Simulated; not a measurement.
## Run report: GaP, GW calculation

- system: GaP (F-43m, 2 atoms in the cell)
- method: G0W0 on LDA, plane waves, PAW, no spin polarisation

The structure derives from an entry of the Crystallography Open Database. The geometry comes from this level: r2SCAN. It belongs to a series of runs on one base structure; here: starting point.

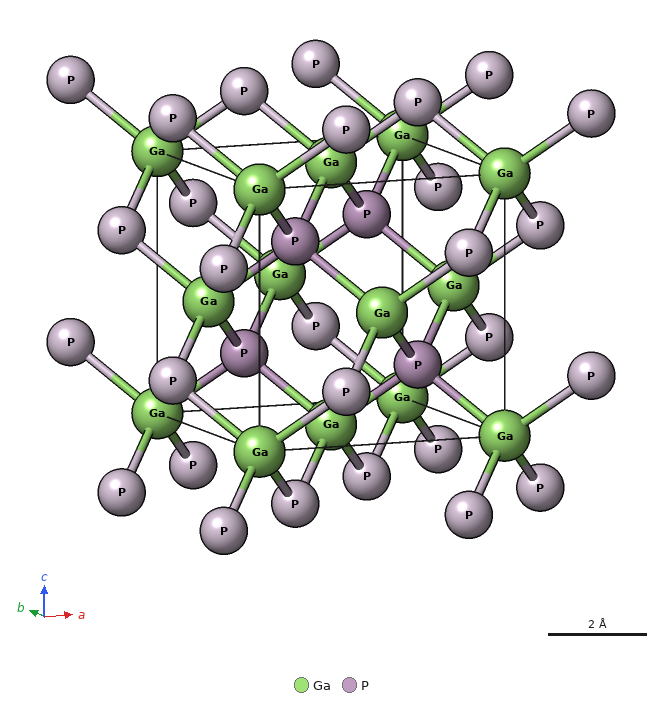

**Figure 1.** The structure (ball-and-stick view of the cell 4 times as large as that of the calculation, set on its symmetry axes, seen slightly off an axis; neighbours outside the cell are drawn fainter).

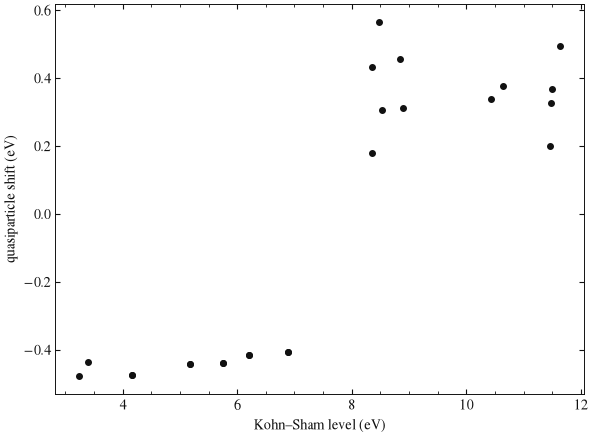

**Figure 2.** Quasiparticle corrections (linearised) against the Kohn–Sham levels, for the bands and k-points computed. On this mesh the gap goes from 1.46 to 2.04 eV.

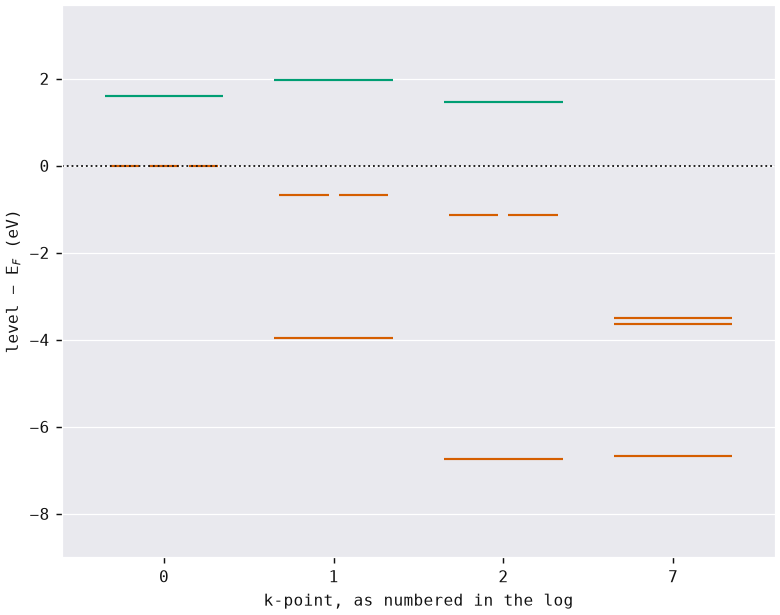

**Figure 3.** Kohn–Sham levels near the Fermi level (dotted) at the few k-points that the log prints; levels within 0.02 eV of each other stand side by side. Among these points the highest filled and lowest empty levels are 1.47 eV apart; the gap on the full mesh, 1.46 eV, has an edge at a point that isn't printed.

These pictures come from the run below.

### The input
```yaml
crystal:
  lattice:
    - [0.0, 2.7254102062, 2.7254102062]
    - [2.7254102062, 0.0, 2.7254102062]
    - [2.7254102062, 2.7254102062, 0.0]
  atoms:
    - { symbol: Ga, position: [0.0, 0.0, 0.0] }
    - { symbol: P, position: [0.25, 0.25, 0.25] }
kpoints:
  mp_grid: { grid: [4, 4, 4] }
hamiltonian:
  xc: lda
scf:
  occupations: { method: fixed }
gw:
  n_empty_bands: 152
  ecut_chi: 140
  qp_bands: [v2, c2]
  qp_kpoints: band_edges
  screening: { model: contour_deformation }
```

Command:
```bash
dft run input.yaml --threads 2 --pin off --max-ram 3686MiB --backend cpu --events-out ev --progress --plain --runs-dir out
```

### Output
```
Engine: dft, aarch64-unknown-linux-gnu
Pseudopotentials: kind: paw
Pseudopotential: Ga, paw, valence charge 13, recommended cutoff 420 eV (normal), Ga.paw
Pseudopotential: P, paw, valence charge 5, recommended cutoff 420 eV (normal), P.paw
Functional definition: SPW92
  exchange = slater_x
  correlation = pw_c
Crystal: 2 atoms, lattice volume = 40.488 Å³
Basis set: ecut = 420 eV, 749 PW (Γ)
Bands: 13, of which v1, the nominal top of the filled ones, is band 9 counted from 1 (8 counted from 0)
Symmetry: 24 space group operations
Space group: F-43m (ITA 216), of the structure as read, at distance tolerance 3.4e-5 Å
k-points: 8 of 64 (time reversal used)
Non-local potential: Ga, projectors of the file, l = 0: 2, l = 1: 2, l = 2: 3, l = 3: 1
Non-local potential: P, projectors of the file, l = 0: 2, l = 1: 2, l = 2: 2
PAW form: soft (Blöchl's): semilocal exchange-correlation on the pseudo side does not see the compensation charge
PAW frozen core: Ga, regenerated for the run's functional, and the local potential with it (the file was generated under x = pbe(κ = 0.804, μ = 0.2195149727645171), c = pbe(β = 0.06672455060314922))
PAW frozen core: P, regenerated for the run's functional, and the local potential with it (the file was generated under x = pbe(κ = 0.804, μ = 0.2195149727645171), c = pbe(β = 0.06672455060314922))
PAW one-centre angular grid: Ga, 590 points (default); XC on 64 Gauss nodes
PAW one-centre angular grid: P, 110 points (default); XC on 64 Gauss nodes
Initial density: superposition of atomic densities (neutral atoms: chi_scale 0, normalization atom), corrected by the library's trained network
Initial wavefunctions: pseudopotential atomic-orbital guess
Functional: x = slater, c = lda
SCF iter   1: F=—  HF=-4433.605541 eV  |F-HF|=—  |Δ(HF+E_count)|=         —  Δρ=4.42e-3  dr2=6.47e-3  ethr=1.77e-3  ⟨swp⟩=5.0  Hψ=551  notcnv=0  defer=12
preconditioner: auto → none  [insulator: Δε(μ)=1.435 eV  Ē_g=15.428 eV  n_scr=14 (ndim 8)  ℏωp=24.8 eV  f_vac=0.011  ε∞_Penn≈3.6]
SCF iter   2: F=—  HF=-4433.602520 eV  |F-HF|=—  |Δ(HF+E_count)|=   3.02e-3  Δρ=2.35e-3  dr2=8.98e-4  ethr=3.59e-5  ⟨swp⟩=3.2  Hψ=237  notcnv=0  defer=14
SCF iter   3: F=—  HF=-4433.602277 eV  |F-HF|=—  |Δ(HF+E_count)|=   2.43e-4  Δρ=6.60e-4  dr2=1.73e-4  ethr=4.99e-6  ⟨swp⟩=2.1  Hψ=197  notcnv=0  defer=13
SCF iter   4: F=—  HF=-4433.602180 eV  |F-HF|=—  |Δ(HF+E_count)|=   9.72e-5  Δρ=2.08e-4  dr2=8.47e-6  ethr=9.63e-7  ⟨swp⟩=2.0  Hψ=192  notcnv=0  defer=14
SCF iter   5: F=—  HF=-4433.602180 eV  |F-HF|=—  |Δ(HF+E_count)|=   7.17e-7  Δρ=1.87e-5  dr2=1.32e-7  ethr=4.70e-8  ⟨swp⟩=1.9  Hψ=113  notcnv=0  defer=10
SCF iter   6: F=-4433.602180 eV  HF=-4433.602180 eV  |F-HF|=1.83e-9  |Δ(HF+E_count)|=   1.51e-9  Δρ=3.69e-6  dr2=3.47e-9  ethr=5.56e-10  ⟨swp⟩=5.6  Hψ=489  notcnv=0
SCF 1 converged in 6 iterations: F = -4433.602180 eV  dr2 = 3.47e-9
  greatest PAW one-centre occupation: 0.994 electrons in one spin orbital (limit 2), on the Ga atom at site 0 (counted from 0), in its partial waves of l = 2
NSCF: frozen V_eff on 8 k-points
G₀W₀ screening: q 1/8
G₀W₀ screening: q 2/8 (q-point 5)
G₀W₀ screening: q 3/8 (q-point 6)
G₀W₀ screening: q 4/8 (q-point 2)
G₀W₀ screening: q 5/8 (q-point 4)
G₀W₀ screening: q 6/8 (q-point 8)
G₀W₀ screening: q 7/8 (q-point 3)
G₀W₀ screening: q 8/8 (q-point 7)
G₀W₀ self-energy: k 1/6
G₀W₀ self-energy: k 2/6
G₀W₀ self-energy: k 3/6
G₀W₀ self-energy: k 4/6
G₀W₀ self-energy: k 5/6
G₀W₀ self-energy: k 6/6
NSCF: frozen V_eff on 1 k-points
SCF converged after 6 iterations
Free energy (F): -4433.602180 eV
Harris-Foulkes:  -4433.602180 eV  (|F-HF|=1.83e-9)
Internal energy: -4433.602180 eV  (E = F + TS)
E sigma→0 (E₀):  -4433.602180 eV
Fermi energy:    6.886994 eV
--- Per-component energies (eV) ---
  E_band       = -64.088782
  E_kinetic    = 187.102447
  E_local      = -2206.780176  (includes V_loc(G=0)·N_el)
  E_nonlocal   = 462.270039
  E_hartree    = 1018.007968
  E_xc         = -130.098596
  E_vxc        = -119.653879  (∫ρ·V_xc dr)
  E_paw        = -2453.381794  (= ΣΔE_a)
  E_vpaw       = -423.041773  (= ΣTr[D̂ρ^β])
  E_aug_tail   = -0.000116  (compensation charges beyond the density's cutoff)
  E_ewald      = -1312.567783
  E_core_change = 1.845831  (= ΣΔE_core)
  E_smearing   = -0.000000  (= −TS)
  E_closure    = 0.000000  (closes the sum)
  Σ components = -4433.602180   (vs F -4433.602180, Δ=0.00e0)
--- Band table (eV; the first three rows and the last of 8) ---
  k-point 0: bands = ["-7.8472", "-7.8472", "-7.8472", "-7.7506", "-7.7506", "-5.6428", "6.8870", "6.8870", "6.8870", "8.4787", "10.6389", "10.6389", "10.6389"]
  k-point 1: bands = ["-7.8869", "-7.8328", "-7.8328", "-7.7494", "-7.7494", "-4.8652", "2.9339", "6.2102", "6.2102", "8.8484", "11.5025", "11.5025", "13.0484"]
  k-point 2: bands = ["-7.9220", "-7.8230", "-7.8230", "-7.7432", "-7.7432", "-3.5542", "0.1464", "5.7503", "5.7503", "8.3601", "11.4776", "11.4776", "14.8966"]
  k-point 7: bands = ["-7.9377", "-7.8100", "-7.7886", "-7.7657", "-7.7420", "-2.5335", "0.2139", "3.2478", "3.3918", "11.4514", "11.6332", "12.8103", "12.8565"]
--- G₀W₀: contour deformation, 7 samples at zero and on the imaginary axis and 2 off it, 64 q-points, 152 empty bands' worth ---
  eigenvalues of the whole cell's RPA ε∞ on this k-mesh (on a slab, of 1 + 4πα/V) = 21.3156, 21.3156, 21.3156; static W/v taken at q = 0 is 0.046914
  bands read: the sum over 161 bands ends inside a degenerate multiplet in 1 slot, whose members it reads at an even weight; the widest, k=1: bands 161 to 162 (counted from 1) at 1/2 each
  gw.qp_kpoints: band_edges: 6 of 8 stored k-points solved, in 1 pass; an edge of the gap read off the rows below is read off those points alone
    valence top: of the k-points left out ik 5 came nearest to being solved in a further pass, in band 9 (counted from 1, as in the quasiparticle table): it holds the edge there only if its correction is more favourable than any solved in that band by at least 1.224 eV; those differ by 0.066 eV
    conduction bottom: of the k-points left out ik 4 came nearest to being solved in a further pass, in band 10 (counted from 1, as in the quasiparticle table): it holds the edge there only if its correction is more favourable than any solved in that band by at least 0.828 eV; those differ by 0.382 eV
    ik  band        ε_KS         Σx   Σc(E_QP)       V_xc       Z   E_QP_lin       E_QP  E_QP is
     0     8      6.8870   -17.3624     1.3626   -15.5959  0.7625     6.4811     6.4831  root
     0     9      6.8870   -17.3624     1.3626   -15.5959  0.7625     6.4811     6.4831  root
     0    10      8.4787   -10.6187    -4.5528   -15.7328  0.7726     9.0445     9.0401  root
     0    11     10.6389    -7.4147    -4.6105   -12.3987  0.7691    11.0150    11.0124  root
     1     8      6.2102   -16.8508     1.5096   -14.9268  0.7599     5.7934     5.7958  root
     1     9      6.2102   -16.8508     1.5096   -14.9268  0.7599     5.7934     5.7958  root
     1    10      8.8484    -9.0609    -4.4122   -13.9256  0.7756     9.3038     9.3009  root
     1    11     11.5025    -7.4595    -4.8472   -12.6735  0.7620    11.8696    11.8693  root
     2     8      5.7503   -16.7506     1.6977   -14.6172  0.7562     5.3119     5.3146  root
     2     9      5.7503   -16.7506     1.6977   -14.6172  0.7562     5.3119     5.3146  root
     2    10      8.3601    -9.2251    -4.2548   -13.9094  0.7787     8.7921     8.7896  root
     2    11     11.4776    -6.9857    -4.7984   -12.1113  0.7594    11.8044    11.8048  root
     3     8      5.1725   -16.2822     1.8118   -14.0308  0.7521     4.7294     4.7330  root
     3     9      5.1725   -16.2822     1.8118   -14.0308  0.7521     4.7294     4.7330  root
     3    10      8.8925    -7.4202    -4.1989   -11.9297  0.7819     9.2045     9.2032  root
     3    11     10.4329    -7.8507    -4.6537   -12.8419  0.7655    10.7724    10.7703  root
     6     8      4.1642   -16.0965     2.2320   -13.3948  0.7403     3.6886     3.6945  root
     6     9      4.1642   -16.0965     2.2320   -13.3948  0.7403     3.6886     3.6945  root
     6    10      8.3450    -6.8057    -3.9936   -10.9791  0.7895     8.5251     8.5247  root
     6    11      8.5333    -7.7689    -4.1233   -12.1960  0.7821     8.8383     8.8371  root
     7     8      3.2478   -15.7384     2.4661   -12.7983  0.7334     2.7688     2.7738  root
     7     9      3.3918   -15.0233     2.2653   -12.3244  0.7293     2.9550     2.9582  root
     7    10     11.4514    -7.3582    -4.5907   -12.1478  0.7610    11.6510    11.6504  root
     7    11     11.6332    -8.8938    -5.2560   -14.6435  0.7468    12.1282    12.1269  root
```

### Summary

```json
{"quantity": "outcome", "value": "converged"}
{"quantity": "space group (tolerance 0.01 Å)", "value": "F-43m (216)"}
{"quantity": "electrons treated", "value": "18"}
{"quantity": "free energy", "value": "−4433.6022 eV"}
{"quantity": "Fermi energy", "value": "6.887 eV"}
{"quantity": "gap on the k-point mesh", "value": "1.46 eV"}
{"quantity": "quasiparticle gap on the mesh", "value": "2.04 eV"}
{"quantity": "hardware", "value": "2 threads of Arm Neoverse V2, 24 GiB of memory available, shared host"}
{"quantity": "wall time", "value": "16 s (CPU time 31 s)"}
{"quantity": "peak memory", "value": "0.4 GiB"}
```

### Notes

The GW levels are not extrapolated in basis or mesh.
